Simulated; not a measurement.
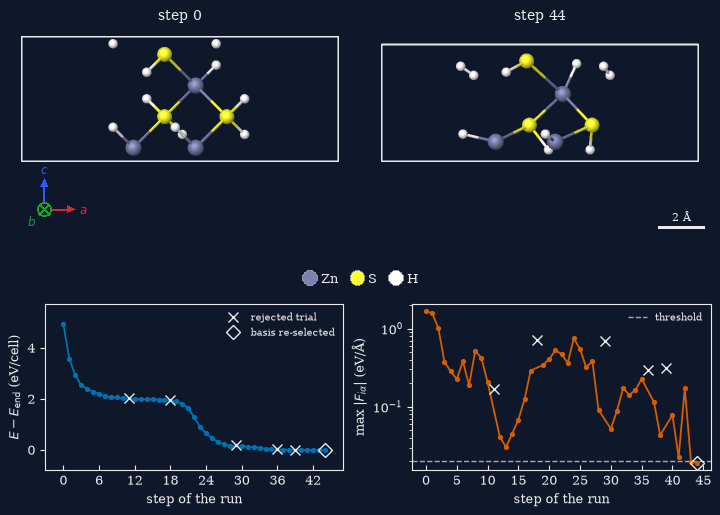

First and last geometry of a relaxation of a wire of composition Zn3H10S3, with the history of the run. Style: ball-and-stick. Shown: the cell of the calculation, with the vacuum cut short (origin shifted), along the b axis.

Case: wire along [0 0 1], 6 atoms a period, capped with H.

Computed with DFT PBE, scalar-relativistic, plane waves, PAW.

The input:
```yaml
crystal:
  lattice:
    - [14.8, 0.0, 0.0]
    - [0.0, 15.1, 0.0]
    - [0.0, 0.0, 5.442962057]
  atoms:
    - { symbol: Zn, position: [0.5498719787, 0.5488811446, 0.75] }
    - { symbol: S, position: [0.457930052, 0.4587658788, 0.0] }
    - { symbol: Zn, position: [0.5498719787, 0.368650613, 0.25] }
    - { symbol: S, position: [0.457930052, 0.6389964105, 0.5] }
    - { symbol: Zn, position: [0.3659881254, 0.5488811446, 0.25] }
    - { symbol: S, position: [0.6418139053, 0.4587658788, 0.5] }
    - { symbol: H, position: [0.6103377163, 0.6081455762, 0.9144128524] }
    - { symbol: H, position: [0.405266345, 0.4071484706, 0.8568017092] }
    - { symbol: H, position: [0.489406241, 0.3093861813, 0.4144128524] }
    - { symbol: H, position: [0.6103377163, 0.3093861813, 0.0855871476] }
    - { symbol: H, position: [0.510593759, 0.6906138187, 0.3568017092] }
    - { symbol: H, position: [0.405266345, 0.6906138187, 0.6431982908] }
    - { symbol: H, position: [0.3055223877, 0.489616713, 0.4144128524] }
    - { symbol: H, position: [0.3055223877, 0.6081455762, 0.0855871476] }
    - { symbol: H, position: [0.6944776123, 0.510383287, 0.3568017092] }
    - { symbol: H, position: [0.6944776123, 0.4071484706, 0.6431982908] }
basis:
  ecutwfc: 420
kpoints:
  mp_grid: { grid: [1, 1, 6] }
hamiltonian:
  xc: pbe
scf:
  occupations: { method: gaussian, width: 0.05 }
output:
  forces: true
  stress: true
  eigenvalues: true
  populations: true
  write_density: true
  write_potential: true
  elf: true
  volumetric_format: npy
relax:
  adjacent_minimum: "off"
  f_tol: 0.02
  max_steps: 45
  cell: { fix: [a, b, alpha, beta, gamma], stress_tol: 0.03 }
```

Launched with:
```bash
dft run input.yaml --threads 4 --pin off --max-ram 11264MiB --backend cpu --events-out ev --progress --plain --runs-dir out
```

> What do the curves and the structures tell?

It converged. The energy falls by 4.937 eV per cell of the calculation in 38 accepted moves (44 points after the start). Largest force component: 1.7 eV/Å at the start, 0.019 eV/Å at the end. The line search rejected the trial steps at points 11, 18, 29, 36, 39 of the run, counted from 0. At 1 point the geometry stayed and the basis and grid were re-selected for the new cell (energy shift of 8.3 meV per cell of the calculation at most each time). The largest moves relative to the centre of the atoms, 1.89 Å, are those of H12 and H16. By element the largest moves are H 1.89 Å, Zn 0.47 Å, S 0.40 Å. Along the periodic axis the drawn cell goes c 5.443 → 5.099 Å (−6.3 %). Among the contacts that change: H10–H16 3.087 → 0.752 Å, S4–H12 1.350 → 3.356 Å, Zn5–H14 1.550 → 3.176 Å, Zn3–H10 1.550 → 3.173 Å. New near contacts form, among them: H10–H16 (3.09 → 0.75 Å), H12–H14 (3.09 → 0.75 Å). Near contacts open, among them: S4–H12 (1.35 → 3.36 Å), S6–H16 (1.35 → 3.36 Å), Zn3–H10 (1.55 → 3.17 Å), Zn5–H14 (1.55 → 3.18 Å). Bond angles that change, for instance: S6–Zn3–H9 109.5° → 136.5°, S2–Zn1–H7 109.5° → 90.1°, Zn1–S4–H11 109.5° → 92.6°. Cost: 8.9 min on 4 threads of Arm Neoverse V1 (shared host), peak memory 1.5 GiB.
